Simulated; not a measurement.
The calculation's input:

```
crystal:
  lattice:
    - [2.0056614335, 1.1579691685, 6.5458783057]
    - [-2.0056614335, 1.1579691685, 6.5458783057]
    - [0.0, -2.3159383371, 6.5458783057]
  atoms:
    - { symbol: Al, position: [1.0226595971, 1.0226595971, 0.9615078436] }
    - { symbol: Ga, position: [0.50012895, 0.50012895, 0.50012895] }
    - { symbol: As, position: [0.12484424, 0.12484424, 0.12484424] }
    - { symbol: As, position: [0.62526893, 0.62526893, 0.62526893] }
basis:
  ecutwfc: 420
kpoints:
  mp_grid: { grid: [12, 12, 12] }
hamiltonian:
  xc: pbesol
scf:
  occupations: { method: gaussian, width: 0.05 }
output:
  forces: true
  stress: true
  eigenvalues: true
  write_density: true
  write_potential: true
  elf: true
  volumetric_format: npy
```

Run with:

```sh
dft run input.yaml --threads 2 --pin off --max-ram 5120MiB --backend cpu --events-out ev --progress --plain --runs-dir out
```

Below, planes, directions and counts refer to the conventional cell (a = 6.95 Å, b = 4.01 Å, c = 6.94 Å, α = 90.00°, β = 109.48°, γ = 90.00°).

Space group Cm; a structure from a database of computed crystals, not necessarily the ambient phase; changed on purpose from its base cell (atom 1 (Al) moved -0.150 A towards its neighbour atom 4 (As) at 2.453 A); not relaxed (largest force 1.1 eV/Å).

Computed with DFT PBEsol, scalar-relativistic, plane waves, PAW.

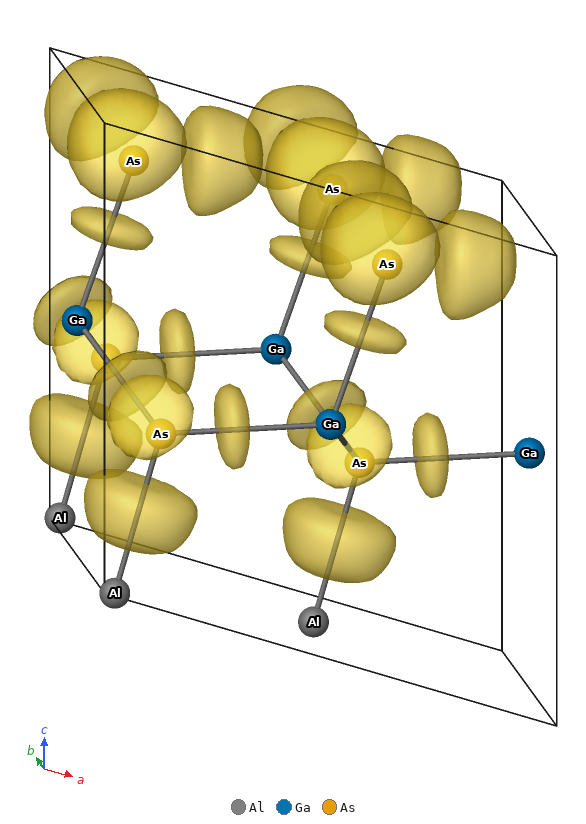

AlGaAs$_{2}$. Isosurface of the ELF at 0.7 (yellow), seen slightly off an axis. Core shells and regions of very low density are left out. Sticks mark near contacts.

Core electrons are frozen (PAW), and the valence fields are smoothed inside the atomic spheres.

What do the ELF domains correspond to?

Answer. The ELF exceeds this value in eight regions between bonded Al–As atoms (shared pairs) and eight regions between bonded As–Ga atoms (shared pairs), counted in one cell of 8 atoms. Any copies at cell faces, edges or corners count once. Profiles from the grid: Al–As (2.41 Å): the ELF peaks at about 0.90 between the atoms, as expected for a shared electron pair. Ga–As (2.46 Å): the ELF peaks at about 0.75 between the atoms (a shared electron pair).

The PBEsol single point behind this (4 atoms in its input) needed 82 s of wall time on 2 threads of Arm Neoverse V1, with a peak memory of 1.1 GiB. The host was shared, and the program was a development build.
